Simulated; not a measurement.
# AuI: a relaxation

The task: find the equilibrium cell of AuI.

Method: DFT PBE, scalar-relativistic, plane waves, PAW.

### Step 1. Starting point

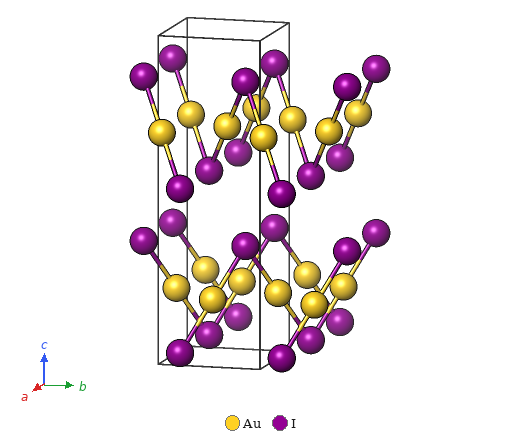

The starting structure, seen slightly off an axis (gold amber, iodine purple). 2×2×1 cells are drawn. Atoms on the faces are drawn again on the opposite ones.

Structure file:

```cif
data_structure
_symmetry_space_group_name_H-M 'P 1'
_symmetry_Int_Tables_number 1
_cell_length_a 4.3500
_cell_length_b 4.3500
_cell_length_c 13.7300
_cell_angle_alpha 90.000
_cell_angle_beta 90.000
_cell_angle_gamma 90.000
_cell_volume 259.81
loop_
_atom_site_label
_atom_site_type_symbol
_atom_site_fract_x
_atom_site_fract_y
_atom_site_fract_z
_atom_site_occupancy
Au1 Au 0.25000 0.75000 0.75000 1
Au2 Au 0.75000 0.75000 0.25000 1
Au3 Au 0.75000 0.25000 0.75000 1
Au4 Au 0.25000 0.25000 0.25000 1
I1 I 0.50000 0.00000 0.90300 1
I2 I 0.50000 0.00000 0.40300 1
I3 I 0.00000 0.50000 0.09700 1
I4 I 0.00000 0.50000 0.59700 1
```

Source of the structure: the Crystallography Open Database.

### Step 2. A first look at the start

input.yaml

```yaml
crystal:
  lattice:
    - [4.35, 0.0, 0.0]
    - [0.0, 4.35, 0.0]
    - [0.0, 0.0, 13.73]
  atoms:
    - { symbol: Au, position: [0.25, 0.75, 0.75] }
    - { symbol: Au, position: [0.75, 0.75, 0.25] }
    - { symbol: Au, position: [0.75, 0.25, 0.75] }
    - { symbol: Au, position: [0.25, 0.25, 0.25] }
    - { symbol: I, position: [0.5, 0.0, 0.903] }
    - { symbol: I, position: [0.5, 0.0, 0.403] }
    - { symbol: I, position: [0.0, 0.5, 0.097] }
    - { symbol: I, position: [0.0, 0.5, 0.597] }
basis:
  ecutwfc: 420
kpoints:
  mp_grid: { grid: [4, 4, 2] }
hamiltonian:
  xc: pbe
scf:
  occupations: { method: gaussian, width: 0.1 }
output:
  forces: true
  stress: true
  eigenvalues: true
```

The run is started by

```sh
$ dft run input.yaml --threads 4 --pin off --max-ram 9216MiB --backend cpu --events-out ev --progress --plain --runs-dir out
```

Standard output:

```text
Warning: RAYON_NUM_THREADS=4 ignored (pool sized by the plan → 4); use --threads N
Engine: dft, aarch64-unknown-linux-gnu
Pseudopotentials: kind: paw
Pseudopotential: Au, paw, valence charge 19, recommended cutoff 420 eV (normal), Au.paw
Pseudopotential: I, paw, valence charge 17, recommended cutoff 420 eV (normal), I.paw
Functional definition: PBE
  parameter kappa = 0.804
  parameter beta = 0.06672455060314922
  exchange = pbe_x(kappa = kappa, mu = beta*pi^2/3)
  correlation = pbe_c(beta = beta)
Crystal: 8 atoms, lattice volume = 259.806 Å³
Basis set: ecut = 420 eV, 5053 PW (Γ), exchange–correlation on 60×60×192 points (8 copies of the dense FFT grid, shifted against one another)
Bands: 87, of which v1, the nominal top of the filled ones, is band 72 counted from 1 (71 counted from 0)
Symmetry: 16 space group operations
Space group: P42/ncm (ITA 138), of the structure as read, at distance tolerance 6.4e-5 Å
k-points: 12 of 32
Non-local potential: Au, projectors of the file, l = 0: 3, l = 1: 2, l = 2: 2, l = 3: 1
Non-local potential: I, projectors of the file, l = 0: 2, l = 1: 2, l = 2: 2, l = 3: 2
PAW form: soft (Blöchl's): semilocal exchange-correlation on the pseudo side does not see the compensation charge
PAW one-centre angular grid: Au, 590 points (default); XC on 64 Gauss nodes
PAW one-centre angular grid: I, 590 points (default); XC on 64 Gauss nodes
Initial density: superposition of atomic densities (neutral atoms: chi_scale 0, normalization atom), corrected by the library's trained network
Initial wavefunctions: pseudopotential atomic-orbital guess
Functional: x = pbe(κ = 0.804, μ = 0.2195149727645171), c = pbe(β = 0.06672455060314922)
SCF iter   1: F=—  HF=-82649.305569 eV  |F-HF|=—  |Δ(HF+E_count)|=         —  Δρ=1.06e-3  dr2=1.49e-3  ethr=1.77e-3  ⟨swp⟩=7.4  Hψ=4340  notcnv=0  defer=28
preconditioner: auto → Resta (q_TF=auto, 2.473 Å⁻¹)  ε∞=5.2  [insulator: Δε(μ)=1.605 eV  Ē_g=9.538 eV  σ=0.100 eV  W_gap=1.00  n_scr=74 (ndim 8)  ℏωp=19.5 eV  f_vac=0.132  D(μ)=0.00/eV (n_scr^D=0)  ε∞_Penn≈5.2]
SCF iter   2: F=—  HF=-82649.309625 eV  |F-HF|=—  |Δ(HF+E_count)|=   4.06e-3  Δρ=6.27e-4  dr2=9.43e-4  ethr=1.03e-6  ⟨swp⟩=3.0  Hψ=2443  notcnv=0  defer=32
SCF iter   3: F=—  HF=-82649.310135 eV  |F-HF|=—  |Δ(HF+E_count)|=   5.10e-4  Δρ=2.83e-4  dr2=1.42e-4  ethr=6.55e-7  ⟨swp⟩=2.1  Hψ=1246  notcnv=0  defer=10
automatic band count: iteration 3 solves 84 bands in place of 87: the levels show a gap, and the empty bands left out lie too high to hold charge; the band table lists the bands solved (type scf.n_extra_bands for more)
SCF iter   4: F=—  HF=-82649.310320 eV  |F-HF|=—  |Δ(HF+E_count)|=   1.85e-4  Δρ=4.98e-5  dr2=5.80e-6  ethr=9.89e-8  ⟨swp⟩=2.0  Hψ=1372  notcnv=0  defer=10
SCF iter   5: F=—  HF=-82649.310352 eV  |F-HF|=—  |Δ(HF+E_count)|=   3.22e-5  Δρ=2.08e-5  dr2=2.11e-6  ethr=4.03e-9  ⟨swp⟩=2.0  Hψ=1612  notcnv=0  defer=10
SCF iter   6: F=—  HF=-82649.310353 eV  |F-HF|=—  |Δ(HF+E_count)|=   8.06e-7  Δρ=9.75e-6  dr2=2.64e-7  ethr=1.46e-9  ⟨swp⟩=2.0  Hψ=1295  notcnv=0  defer=10
SCF iter   7: F=-82649.310353 eV  HF=-82649.310353 eV  |F-HF|=6.10e-9  |Δ(HF+E_count)|=   5.90e-8  Δρ=3.58e-6  dr2=5.56e-8  ethr=6.94e-11  ⟨swp⟩=11.2  Hψ=4300  notcnv=0
SCF 1 converged in 7 iterations: F = -82649.310353 eV  dr2 = 5.56e-8
SCF converged after 7 iterations
Free energy (F): -82649.310353 eV
Harris-Foulkes:  -82649.310353 eV  (|F-HF|=6.10e-9)
Internal energy: -82649.310353 eV  (E = F + TS)
E sigma→0 (E₀):  -82649.310353 eV
Fermi energy:    9.322809 eV
--- Per-component energies (eV) ---
  E_band       = -3078.337494
  E_kinetic    = 3178.574779
  E_local      = -21040.505626  (includes V_loc(G=0)·N_el)
  E_nonlocal   = -64.180626
  E_hartree    = 9787.465659
  E_xc         = -1421.119231
  E_vxc        = -1610.603745  (∫ρ·V_xc dr)
  E_paw        = -58094.401676  (= ΣΔE_a)
  E_vpaw       = -3116.580122  (= ΣTr[D̂ρ^β])
  E_aug_tail   = 0.005627  (compensation charges beyond the density's cutoff)
  E_ewald      = -14995.149260
  E_smearing   = -0.000000  (= −TS)
  E_closure    = -0.000000  (closes the sum)
  Σ components = -82649.310353   (vs F -82649.310353, Δ=0.00e0)
--- Forces (eV/Å), atoms counted from 1 ---
  atom   1  Au     0.00000000     0.00000000     0.00000000
  atom   2  Au     0.00000000    -0.00000000    -0.00000000
  atom   3  Au     0.00000000     0.00000000     0.00000000
  atom   4  Au     0.00000000    -0.00000000     0.00000000
  atom   5  I      0.00000000     0.00000000     0.41098965
  atom   6  I      0.00000000     0.00000000     0.41098965
  atom   7  I      0.00000000     0.00000000    -0.41098965
  atom   8  I      0.00000000     0.00000000    -0.41098965
  max |Σ_I F_I| component: 2.61e-26 eV/Å
--- Stress (GPa, compression-positive) ---
        2.220425       0.000000       0.000000
        0.000000       2.220425       0.000000
        0.000000       0.000000       3.433815
  P = ⅓ Tr σ = 2.6249 GPa (26.249 kbar)
--- Band table (eV; the first three rows and the last of 12) ---
  k-point 0: bands = ["-96.1264", "-96.1264", "-96.1236", "-96.1236", "-47.8584", "-47.8583", "-47.8319", "-47.8319", "-47.5011", "-47.5011", "-47.4954", "-47.4954", "-47.4684", "-47.4684", "-47.4481", "-47.4481", "-36.8564", "-36.8564", "-36.8559", "-36.8557", "-36.8552", "-36.8549", "-36.8532", "-36.8532", "-36.7297", "-36.7297", "-36.7296", "-36.7296", "-36.6693", "-36.6692", "-36.6691", "-36.6690", "-36.6474", "-36.6470", "-36.6464", "-36.6460", "-5.0829", "-4.7882", "-4.6138", "-4.2384", "2.0752", "2.6403", "3.3008", "3.3008", "3.7713", "3.7713", "3.8115", "3.8625", "4.2734", "4.4067", "4.7491", "4.8338", "4.8375", "5.2574", "5.3015", "5.7034", "5.7034", "5.7279", "5.7279", "5.9161", "6.1058", "6.1058", "6.4055", "6.4055", "6.9879", "6.9879", "7.0620", "7.0620", "7.5700", "7.5700", "8.5230", "8.5230", "10.4186", "10.8650", "11.2807", "11.8332", "11.8782", "12.0740", "13.3366", "13.3366", "14.5265", "14.5628", "14.8872", "15.8654"]
  k-point 1: bands = ["-96.1264", "-96.1264", "-96.1236", "-96.1236", "-47.8584", "-47.8584", "-47.8320", "-47.8320", "-47.5011", "-47.5011", "-47.4955", "-47.4955", "-47.4684", "-47.4684", "-47.4481", "-47.4481", "-36.8564", "-36.8564", "-36.8558", "-36.8558", "-36.8550", "-36.8550", "-36.8532", "-36.8532", "-36.7297", "-36.7297", "-36.7296", "-36.7296", "-36.6693", "-36.6693", "-36.6690", "-36.6690", "-36.6472", "-36.6472", "-36.6462", "-36.6462", "-4.9838", "-4.9838", "-4.3786", "-4.3786", "2.3297", "2.3297", "3.3024", "3.3024", "3.7676", "3.7676", "3.8258", "3.8258", "4.2961", "4.2961", "4.8356", "4.8356", "5.2637", "5.2637", "5.4117", "5.4117", "5.7071", "5.7071", "5.7169", "5.7169", "6.1774", "6.1774", "6.4055", "6.4055", "6.8125", "6.8125", "7.0627", "7.0627", "7.7414", "7.7414", "8.4638", "8.4638", "10.6824", "10.6824", "11.5539", "11.5539", "11.9434", "11.9434", "13.3203", "13.3203", "14.6808", "14.6808", "15.0173", "15.0173"]
  k-point 2: bands = ["-96.1260", "-96.1260", "-96.1240", "-96.1240", "-47.8544", "-47.8544", "-47.8357", "-47.8357", "-47.4965", "-47.4965", "-47.4886", "-47.4886", "-47.4734", "-47.4734", "-47.4552", "-47.4552", "-36.8562", "-36.8561", "-36.8559", "-36.8556", "-36.8550", "-36.8547", "-36.8536", "-36.8535", "-36.7297", "-36.7297", "-36.7296", "-36.7296", "-36.6691", "-36.6691", "-36.6690", "-36.6689", "-36.6472", "-36.6469", "-36.6465", "-36.6462", "-4.9137", "-4.6888", "-4.5637", "-4.3033", "2.4398", "2.7843", "3.0218", "3.3061", "3.9844", "4.0049", "4.0898", "4.1365", "4.2617", "4.4028", "4.7020", "4.7301", "4.7651", "4.7743", "5.1519", "5.2140", "5.5808", "5.5925", "5.9173", "6.0139", "6.1288", "6.1670", "6.2147", "6.4993", "6.5489", "6.5518", "6.9224", "6.9825", "7.1316", "7.2507", "7.6669", "8.0342", "10.9037", "11.0553", "11.1252", "11.1439", "12.1862", "12.4913", "14.5528", "14.6212", "14.7202", "15.2445", "15.8185", "15.8706"]
  k-point 11: bands = ["-96.1250", "-96.1250", "-96.1250", "-96.1250", "-47.8579", "-47.8579", "-47.8331", "-47.8331", "-47.5018", "-47.5018", "-47.5000", "-47.5000", "-47.4674", "-47.4674", "-47.4442", "-47.4442", "-36.8564", "-36.8564", "-36.8556", "-36.8556", "-36.8549", "-36.8549", "-36.8532", "-36.8532", "-36.7297", "-36.7297", "-36.7296", "-36.7296", "-36.6686", "-36.6686", "-36.6686", "-36.6686", "-36.6473", "-36.6473", "-36.6463", "-36.6463", "-4.6377", "-4.6377", "-4.2023", "-4.2023", "2.7177", "2.7177", "2.8027", "2.8027", "3.7544", "3.7544", "4.3318", "4.3318", "4.3500", "4.3500", "4.8224", "4.8224", "5.2265", "5.2265", "5.3280", "5.3280", "5.4955", "5.4955", "5.6255", "5.6255", "5.6400", "5.6400", "5.7024", "5.7024", "6.0556", "6.0556", "6.9252", "6.9252", "7.6924", "7.6924", "8.1752", "8.1752", "10.6146", "10.6146", "10.7036", "10.7036", "10.9024", "10.9024", "11.5292", "11.5292", "15.0598", "15.0598", "15.2541", "15.2541"]
```

It took 4 s on 4 threads of Arm Neoverse V1, shared host; peak memory 0.83 GiB.

The probe gives pressure 2.6 GPa, largest force 0.41 eV/Å, gap on this mesh 1.60 eV. The gap decides the next run's mesh: 6×6×2 points and a smearing of 0.02 eV.

[end of part 1 of 3]
